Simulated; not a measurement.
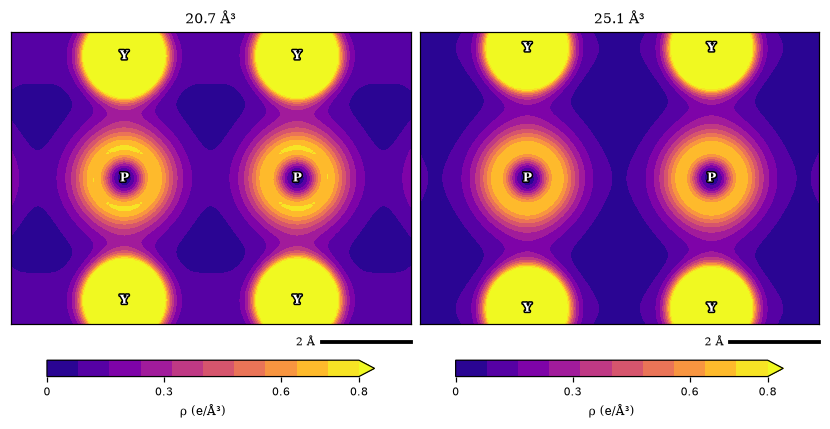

YP. The valence electron density of cells scaled evenly to different volumes (given per atom above each panel), on the (011̄) plane of each (indices in the axes of the cell below), at one length scale and on one colour scale.

Method: DFT PBE, scalar-relativistic, plane waves, PAW.

In a PAW calculation such maps are meaningful between the atoms, not at the nuclei.

The largest cell:

```
CELL_PARAMETERS angstrom
0.00000 2.92669 2.92669
2.92669 0.00000 2.92669
2.92669 2.92669 0.00000
ATOMIC_POSITIONS crystal
Y 0.50000 0.50000 0.50000
P 0.00000 0.00000 0.00000
```

| volume (Å³/atom) | Y–P contact in the plane (Å) | ρ at its midpoint (e/Å³) | pressure (GPa) | 
| --- | --- | --- | --- |
| 20.74 | 2.747 | 0.293 | 9.7 | 
| 22.79 | 2.835 | ? | ? | 
| 25.07 | 2.927 | 0.226 | −6.8 | 

What values belong in the row with question marks?

Over the known rows ln ρ falls by 1.44 per Å of Y–P distance (the line through the two), which gives 0.258 e/Å³ at 2.835 Å; the calculation gives 0.258 e/Å³. For the pressure, a straight line in volume between the neighbouring rows gives 1.9 GPa; the calculation gives 0.0, lower because pressure rises ever faster on compression.

Run times: 3 timed runs behind this (PBE single point; inputs of 2 atoms) needed 3.6 to 16 s of wall time each, on one thread of Arm Neoverse V2. Launch command: `dft run input.yaml --threads 1 --pin off --max-ram 2560MiB --backend cpu --events-out ev --progress --plain --runs-dir out`. The hosts were shared with other jobs. The program was a development build.
